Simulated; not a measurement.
The structure in question:

```
Ga N
1.0
     3.24676    0.00000    0.00000
     0.00000    5.47823    0.00000
     0.00000    0.00000    5.16651
Ga N
4 4
Direct
  0.50000 0.83261 0.50170
  0.50000 0.16739 0.00170
  0.00000 0.33261 0.50170
  0.00000 0.66739 0.00170
  0.50000 0.83071 0.12330
  0.50000 0.16929 0.62330
  0.00000 0.33071 0.12330
  0.00000 0.66929 0.62330
```

Question: Before looking at a picture, describe the arrangement of atoms.

Answer: It has the composition GaN. It belongs to space group Cmc2_1 (No. 36) and has a base-centred orthorhombic lattice. Atoms per cell: 8 (4 Ga, 4 N). Ga is surrounded by four N in a tetrahedral arrangement at 1.95 to 1.96 Å. N is coordinated by four Ga in a tetrahedral arrangement at 1.95 to 1.96 Å. The bonds build a three-dimensional framework.

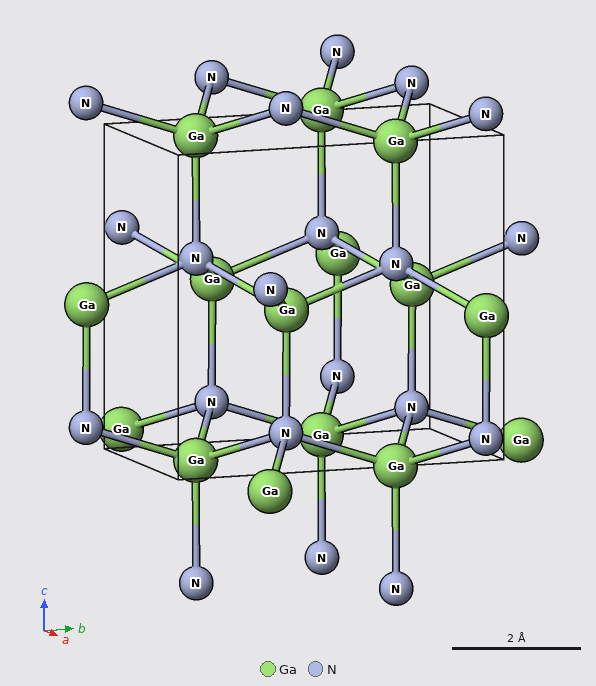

The figure gives a ball-and-stick picture of the atoms, viewed slightly off an axis. The wireframe shows the conventional unit cell. Atoms of adjacent cells appear where they bond to atoms in the box.

Its origin is a structure listed in the Materials Project. Later steps of the study changed the cell or its atoms. It was run through an electronic-structure code as a DFT input.

Cost: the run behind this (4 atoms in its input, 2 SCF iterations) needed 61 s on one thread of Intel Xeon Platinum 8375C (Ice Lake), with a peak memory of 0.76 GiB. Launch command: `dft run input.yaml --threads 1 --pin off --max-ram 2560MiB --backend cpu --events-out ev --progress --plain --runs-dir out`. The host was shared, and the program was a development build.
